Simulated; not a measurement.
## TaSi₂: 6 runs along one coordinate

System: TaSi₂ (P3₁, 9 atoms in the cell).
Method: DFT PBEsol, scalar-relativistic, plane waves, PAW, no spin polarisation.

The 6 runs differ only in the geometry, by a shift of atoms along one path in a fixed cell. The shift s is measured from run 4: Si5 moves along the Cartesian direction (−0.05, −0.09, 0.99), and Ta1, Ta2, Ta3, Si4, Si6, Si7 and Si8 with it in fixed proportion. The structure derives from an entry of the Crystallography Open Database.

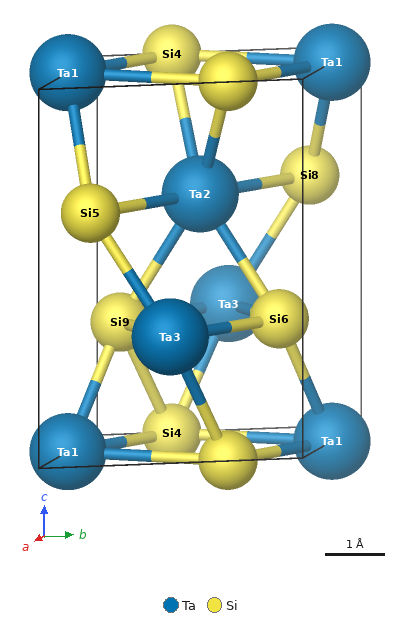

Figure 1. The structure of run 4 (ball-and-stick view of the cell of the calculation, seen slightly off an axis; atoms are numbered from 1 in the order of the input). An atom can appear more than once, as a periodic image.

**Input of run 4**
```yaml
crystal:
  lattice:
    - [4.7609902391, 0.0, 0.0]
    - [-2.3804951195, 4.1231384942, 0.0]
    - [0.0, 0.0, 6.5561430408]
  atoms:
    - { symbol: Ta, position: [0.4983536136, 0.0, 0.0001577553] }
    - { symbol: Ta, position: [0.5016463864, 0.5016463864, 0.6668244219] }
    - { symbol: Ta, position: [0.0, 0.4983536136, 0.3334910886] }
    - { symbol: Si, position: [0.1592827538, 0.3185655077, 0.0103569059] }
    - { symbol: Si, position: [0.8424114483, 0.1609769559, 0.6552933648] }
    - { symbol: Si, position: [0.6814344923, 0.8407172462, 0.3436902393] }
    - { symbol: Si, position: [0.8390230441, 0.6814344923, -0.0113733019] }
    - { symbol: Si, position: [0.1592827538, 0.8407172462, 0.6770235726] }
    - { symbol: Si, position: [0.3185655077, 0.1575885517, 0.3219600314] }
basis:
  ecutwfc: 420
kpoints:
  mp_grid: { grid: [12, 12, 6] }
hamiltonian:
  xc: pbesol
scf:
  occupations: { method: gaussian, width: 0.15 }
output:
  forces: true
  stress: true
  eigenvalues: true
```

Command:
```bash
dft run input.yaml --threads 2 --pin off --max-ram 5120MiB --backend cpu --events-out ev --progress --plain --runs-dir out
```

Run 3 differs from it as follows:
```diff
-    - { symbol: Ta, position: [0.4983536136, 0.0, 0.0001577553] }
-    - { symbol: Ta, position: [0.5016463864, 0.5016463864, 0.6668244219] }
-    - { symbol: Ta, position: [0.0, 0.4983536136, 0.3334910886] }
-    - { symbol: Si, position: [0.1592827538, 0.3185655077, 0.0103569059] }
-    - { symbol: Si, position: [0.8424114483, 0.1609769559, 0.6552933648] }
-    - { symbol: Si, position: [0.6814344923, 0.8407172462, 0.3436902393] }
-    - { symbol: Si, position: [0.8390230441, 0.6814344923, -0.0113733019] }
-    - { symbol: Si, position: [0.1592827538, 0.8407172462, 0.6770235726] }
-    - { symbol: Si, position: [0.3185655077, 0.1575885517, 0.3219600314] }
+    - { symbol: Ta, position: [0.4975304204, 0.0, 0.0002366329] }
+    - { symbol: Ta, position: [0.5024695796, 0.5024695796, 0.6669032996] }
+    - { symbol: Ta, position: [0.0, 0.4975304204, 0.3335699662] }
+    - { symbol: Si, position: [0.1592827538, 0.3185655077, 0.0155353589] }
+    - { symbol: Si, position: [0.8432585493, 0.161824057, 0.6496067138] }
+    - { symbol: Si, position: [0.6814344923, 0.8407172462, 0.3488686922] }
+    - { symbol: Si, position: [0.838175943, 0.6814344923, -0.0170599529] }
+    - { symbol: Si, position: [0.1592827538, 0.8407172462, 0.6822020256] }
+    - { symbol: Si, position: [0.3185655077, 0.1567414507, 0.3162733805] }
```

**Results, with one run withheld**

| run | shift s of Si5 (Å) | free energy per atom, from the lowest run given (meV) | pressure (GPa) | force along the path (eV/Å) |
| --- | --- | --- | --- | --- |
| 1 | −0.1500 | 254.55 | 8.30 | 23.075 |
| 2 | −0.1125 | 168.94 | 5.70 | 18.124 |
| 3 | −0.0375 | ? | ? | ? |
| 4 | 0.0000 | 19.75 | 0.89 | 6.385 |
| 5 | 0.0375 | 0.00 | 0.23 | 3.129 |
| 6 | 0.2250 | 102.69 | 3.61 | −13.765 |

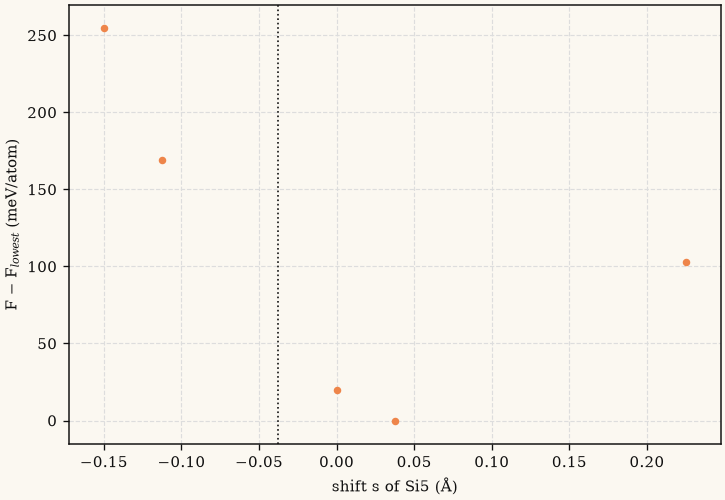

Figure 2. Free energy per atom of the runs given; the dotted line marks run 3.

Estimate the energy of run 3 from the others.

A cubic polynomial in the coordinate, fitted to the 5 runs given, misses them by at most 0.72 meV per atom. With x = s − 0.0000, it reads F = 19.034 − 692 x + 5396.6 x² − 2973.3 x³ (meV per atom). At run 3 it gives 52.73 meV per atom, and the run itself gives 53.56. The slope of the fit gives a force −dF/ds of 9.984 eV/Å along the path (summed over the atoms that move), and the printed forces give 9.891 eV/Å. The fit has its minimum at s = 0.0679 Å. The fit misses that run by 0.83 meV per atom.

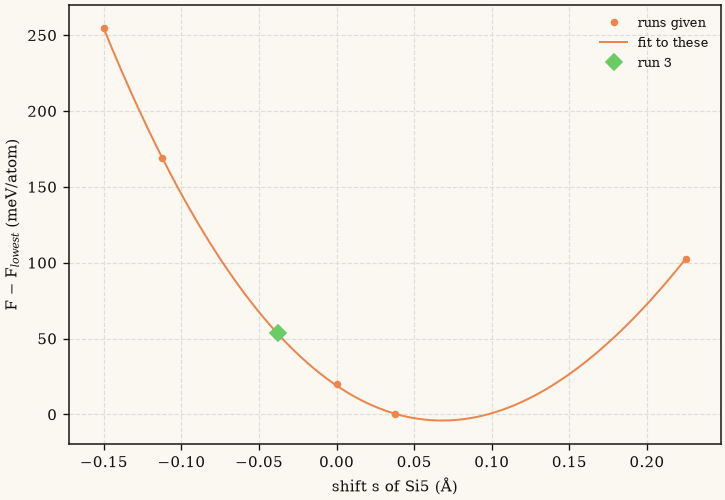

Figure 3. The fit and the withheld run.

**Output, shortened to warnings, some set-up lines, iterations and results (run 3)**
```
Basis set: ecut = 420 eV, 2523 PW (Γ), exchange–correlation on 64×64×90 points (8 copies of the dense FFT grid, shifted against one another)
Symmetry: 3 space group operations
k-points: 152 of 864 (time reversal used)
Initial density: superposition of atomic densities (neutral atoms: chi_scale 0, normalization atom), corrected by the library's trained network
[...]
SCF iter   1: F=—  HF=-33153.182589 eV  |F-HF|=—  |Δ(HF+E_count)|=         —  Δρ=5.28e-3  dr2=4.60e-2  ethr=1.77e-3  ⟨swp⟩=6.8  Hψ=28804  notcnv=0
SCF iter   2: F=—  HF=-33153.175601 eV  |F-HF|=—  |Δ(HF+E_count)|=   6.99e-3  Δρ=2.64e-3  dr2=7.20e-3  ethr=7.29e-5  ⟨swp⟩=2.1  Hψ=8237  notcnv=0
SCF iter   3: F=—  HF=-33153.174801 eV  |F-HF|=—  |Δ(HF+E_count)|=   8.00e-4  Δρ=6.77e-4  dr2=4.35e-4  ethr=1.14e-5  ⟨swp⟩=2.1  Hψ=7551  notcnv=0
SCF iter   4: F=—  HF=-33153.174759 eV  |F-HF|=—  |Δ(HF+E_count)|=   4.15e-5  Δρ=8.69e-5  dr2=9.42e-6  ethr=6.90e-7  ⟨swp⟩=2.1  Hψ=8470  notcnv=0
SCF iter   5: F=—  HF=-33153.174787 eV  |F-HF|=—  |Δ(HF+E_count)|=   2.73e-5  Δρ=1.11e-5  dr2=2.16e-7  ethr=1.49e-8  ⟨swp⟩=2.0  Hψ=8812  notcnv=0
SCF iter   6: F=-33153.174787 eV  HF=-33153.174787 eV  |F-HF|=2.87e-9  |Δ(HF+E_count)|=   4.22e-8  Δρ=2.00e-6  dr2=5.73e-9  ethr=1.59e-10  ⟨swp⟩=9.9  Hψ=26877  notcnv=0
SCF 1 converged in 6 iterations: F = -33153.174787 eV  dr2 = 5.73e-9
SCF converged after 6 iterations
Free energy (F): -33153.174787 eV
Harris-Foulkes:  -33153.174787 eV  (|F-HF|=2.87e-9)
Internal energy: -33153.134879 eV  (E = F + TS)
E sigma→0 (E₀):  -33153.154833 eV
Entropy (-TS):   -0.039907 eV (-4.434 meV/atom)
Fermi energy:    15.302935 eV
--- Per-component energies (eV) ---
  E_band       = -250.081189
  E_kinetic    = 1366.893327
  E_local      = -2336.609782  (includes V_loc(G=0)·N_el)
  E_nonlocal   = 206.518692
  E_hartree    = 893.851132
  E_xc         = -993.259583
  E_vxc        = -911.007279  (∫ρ·V_xc dr)
  E_paw        = -27812.934745  (= ΣΔE_a)
  E_vpaw       = -363.576274  (= ΣTr[D̂ρ^β])
  E_aug_tail   = 0.000508  (compensation charges beyond the density's cutoff)
  E_ewald      = -4478.424732
  E_core_change = 0.830303  (= ΣΔE_core)
  E_smearing   = -0.039907  (= −TS)
  E_closure    = 0.000000  (closes the sum)
  Σ components = -33153.174787   (vs F -33153.174787, Δ=0.00e0)
--- Forces (eV/Å), atoms counted from 1 ---
  atom   1  Ta     1.11281458    -0.02314517    -0.15504653
  atom   2  Ta    -0.57645160    -0.95215311    -0.15504653
  atom   3  Ta    -0.53636298     0.97529828    -0.15504653
  atom   4  Si    -0.05061184     0.08551980    -1.58494703
  atom   5  Si    -0.11363992    -0.08259249     1.73999337
  atom   6  Si    -0.04875640    -0.08659104    -1.58494703
  atom   7  Si     0.12834716    -0.05711881     1.73999337
  atom   8  Si     0.09936824     0.00107124    -1.58494703
  atom   9  Si    -0.01470724     0.13971131     1.73999337
  max |Σ_I F_I| component: 5.79e-7 eV/Å
--- Stress (GPa, compression-positive) ---
        0.633737      -0.000000       0.000000
        0.000000       0.633737       0.000000
        0.000000       0.000000       4.787946
  P = ⅓ Tr σ = 2.0185 GPa (20.185 kbar)
```

Notes: Spin–orbit coupling is left out, which matters for Ta.

Timing: 6 timed runs behind this (PBEsol single point; inputs of 9 atoms) needed 31 to 36 s of wall time each (median 35 s), on 2 threads of Arm Neoverse V2. The hosts were shared with other jobs. The program was a development build.
